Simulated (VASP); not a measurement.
The cell below is GeI2 (P-3m1). Source of the atomic positions: an entry of the Crystallography Open Database, as set up for an electronic-structure calculation.

```
CELL_PARAMETERS angstrom
4.13000 0.00000 0.00000
-2.06500 3.57668 0.00000
0.00000 0.00000 6.79000
ATOMIC_POSITIONS crystal
I 0.66667 0.33333 0.75000
I 0.33333 0.66667 0.25000
Ge 0.00000 0.00000 0.00000
```

Hard-sphere model; Shannon crystal radii (six-coordinate where tabulated): I 2.06 Å, Ge 0.87 Å.

**Find the largest hole by geometry, and further ones that a grid search gives (radius above 0.15 Å; smaller ones may be missed, and maxima closer than 0.25 Å are merged).**

```
hole  site              x, y, z  radius (Å)  nearest atoms        shape
  V1    1b  0.000, 0.000, 0.500        0.87            6 I   octahedral
  V2    2d  0.333, 0.667, 0.877        0.47            4 I  tetrahedral
  V3    2d  0.667, 0.333, 0.377        0.47            4 I  tetrahedral
  V4    6i  0.836, 0.672, 0.061        0.37     3 I + 1 Ge  tetrahedral
  V5    2c  0.000, 0.000, 0.818        0.37     3 I + 1 Ge  tetrahedral
```

Nearest atoms are those whose sphere lies within 0.15 Å of the hole's sphere; in brackets, those within 0.5 Å. The largest sphere that fits anywhere has a diameter of 1.73 Å; the largest that can travel through the crystal, about 0.7 Å.

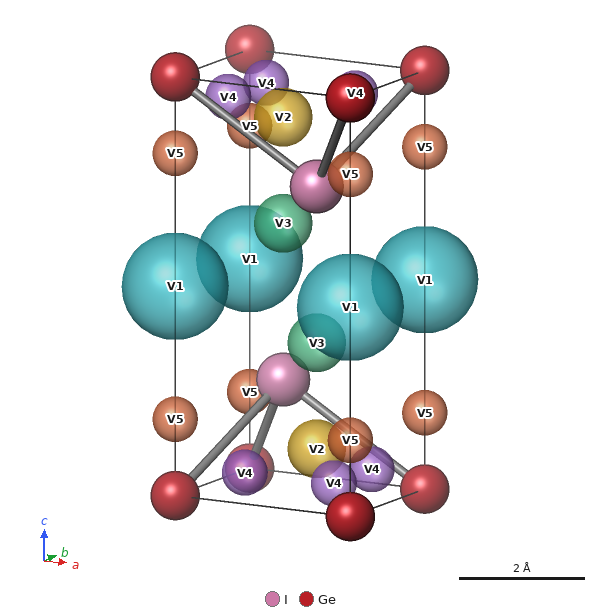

Translucent spheres (V1, V2, V3, V4, V5) fill the 5 holes listed first by a grid search for holes with a radius above 0.15 Å (the largest is sure; smaller ones may be missed, and maxima closer than 0.25 Å are merged) at their true size; atoms are drawn smaller than their model radii. View slightly off an axis.

Run time: the PBE single point behind this (3 atoms in its input) needed 48 s of wall time on one MPI rank of Intel Xeon Platinum 8559C (Emerald Rapids). Command: `mpirun -np 1 vasp_std > vasp.out`. The host was shared with other jobs.
